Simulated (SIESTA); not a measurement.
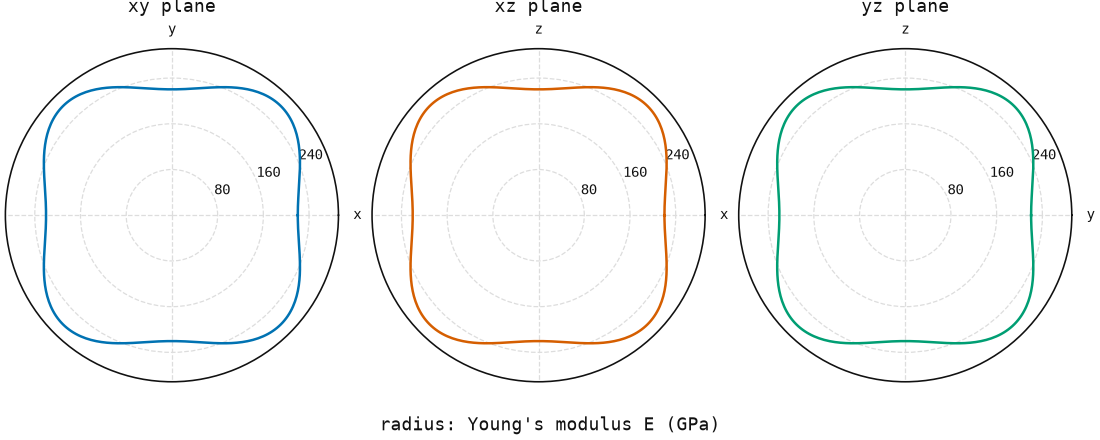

The plot gives the computed Young's modulus as a function of direction in the xy, xz and yz planes.

Method: DFT in numerical atomic orbitals with pseudopotentials, no spin polarisation; elastic constants in Voigt order on the axes of the given cell (SIESTA 5.4.2). Level: PBEsol.

For which of these solids was it computed?
A. ZnS, P6_3mc (No. 186), 19.7 Å³/atom
B. BAs, F-43m (No. 216), 14.0 Å³/atom
C. WC, P-6m2 (No. 187), 10.4 Å³/atom

Answer. B, BAs: E along x, y, z: 220, 220, 220 GPa. The others give: ZnS, E along x, y, z: 77.8, 77.6, 105 GPa; WC, E along x, y, z: 647, 648, 937 GPa.

For WC, limits of the calculation: mulliken charges of long orbitals; short basis over semicore shells.

For ZnS, limits of the calculation: short basis over semicore shells; valence orbitals made in semicore potential.

Time and hardware: 3 timed runs behind this (PBEsol elastic-constant; inputs of 2 to 4 atoms) took 14 to 16 min of wall time each, on one thread of Arm Neoverse V2. The hosts were shared, so the times are rough.
